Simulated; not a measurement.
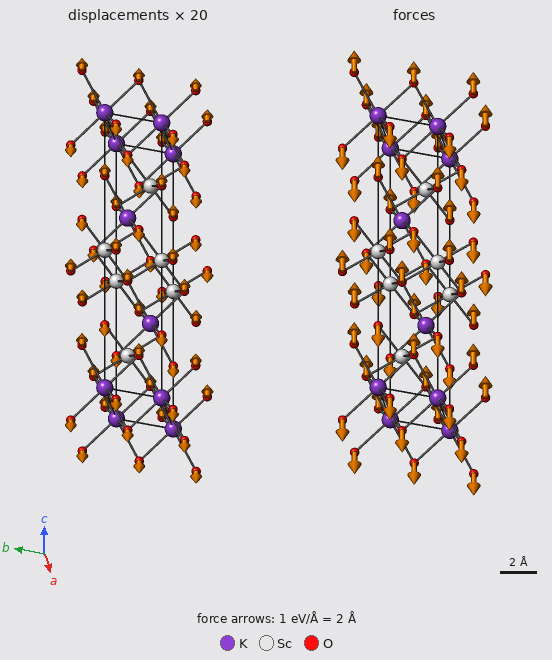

Left: a symmetric starting cell of KScO$_{2}$ (made from another compound by putting Sc in place of Y), with orange arrows for the displacements applied to it (without the part that the change of the cell carries along). Right: the displaced structure with the computed forces. Besides, the cell is strained by −1.3 % along c and +4.7 % across it (volume +8.3 %). The picture is a ball-and-stick view of the conventional cell (3 times the calculation's cell), seen from a free direction. Lengths and directions refer to the drawn axes.

Computed with DFT PBEsol, scalar-relativistic, plane waves, PAW. Set-up: plane-wave cutoff 420 eV; k-point mesh 9 × 9 × 9; occupations gaussian; smearing width 0.02 eV; no spin polarisation.

**How do the forces relate to the distortion?**

The O atoms are displaced by 0.04 Å relative to the cell. No relaxation follows. The starting cell wasn't computed here and needn't be at equilibrium, so the pressure needn't be due to the change alone. Near-neighbour distances before and after: K–O 2.722 → 2.801 Å, O–Sc 2.252 → 2.306 Å. The space group stays R-3m (No. 166). The pressure is −16.0 GPa (not all of it need come from the change, since the unchanged cell can be under pressure at this level too). The principal stresses (compression positive) are −5.4 GPa along c and −21.2 GPa across it. The largest forces, 0.72 eV/Å, act on 2 O atoms of the calculation's cell. The forces point along the displacements, not back (cosine 1.00).

The PBEsol single point behind this (4 atoms in its input) took 7.9 s (wall time) on one thread (processor not recorded). The program was a development build.
